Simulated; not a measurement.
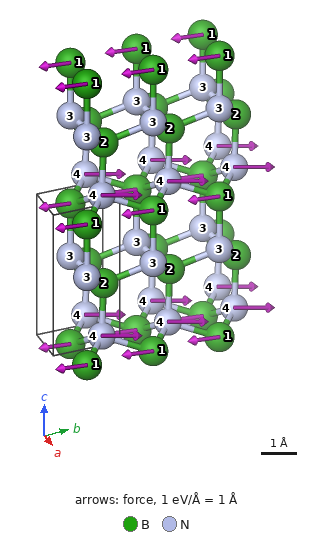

Starting geometry of a crystal of BN (set up in P1) with the computed forces as purple arrows. A ball-and-stick model of the cell of the calculation, repeated 2 × 3 × 2 with one cell outlined, seen slightly off an axis.

Method: DFT PBEsol, scalar-relativistic, plane waves, PAW. (plane-wave cutoff 420 eV; k-point mesh 12 × 12 × 6; occupations gaussian; smearing width 0.05 eV; no spin polarisation; cell and atoms relaxed; force threshold 0.01 eV/Å; at most 80 steps)

Question: Is this structure relaxed? If not, where do the atoms go?

Answer: It isn't relaxed: the largest force vector, on N4, is 1.43 eV/Å. The atoms end up moving mostly along the starting forces (cosine between the two patterns 0.89). The largest move is that of N4, 0.045 Å roughly along [1 3 0]. Largest moves by element: N 0.045 Å, B 0.015 Å. The cell doesn't change. Some distances before and after: B1–N4 1.615 → 1.559 Å, B1–N4 (another image) 1.521 → 1.559 Å, B1–N4 (another image) 1.551 → 1.559 Å. Bond angles that change, for instance: B1–N4–B2 107.3° → 109.8°, N4–B1–N4 111.6° → 109.2°, B1–N4–B1 111.6° → 109.2°. The space group (tolerance 0.01 Å) goes from P1 (No. 1) to P6_3mc (No. 186). Over 3 accepted moves (4 points after the start) the energy falls by 44.0 meV per cell of the calculation. Largest force component: 1.3 eV/Å at the start, 0.00035 eV/Å at the end. The pressure goes from 0.49 to 0.00 GPa. At 1 point the geometry stayed and the basis and grid were re-selected for the new cell (energy shift of less than 0.05 meV per cell of the calculation at most each time).

Timing: the PBEsol cell relaxation behind this (4 atoms in its input) took 48 s of wall time on one thread of Intel Xeon Platinum 8375C (Ice Lake), with a peak memory of 0.52 GiB. Launch command: `dft run input.yaml --threads 1 --pin off --max-ram 2560MiB --backend cpu --events-out ev --progress --plain --runs-dir out`. The host was shared, so the time is rough. The program was a development build.
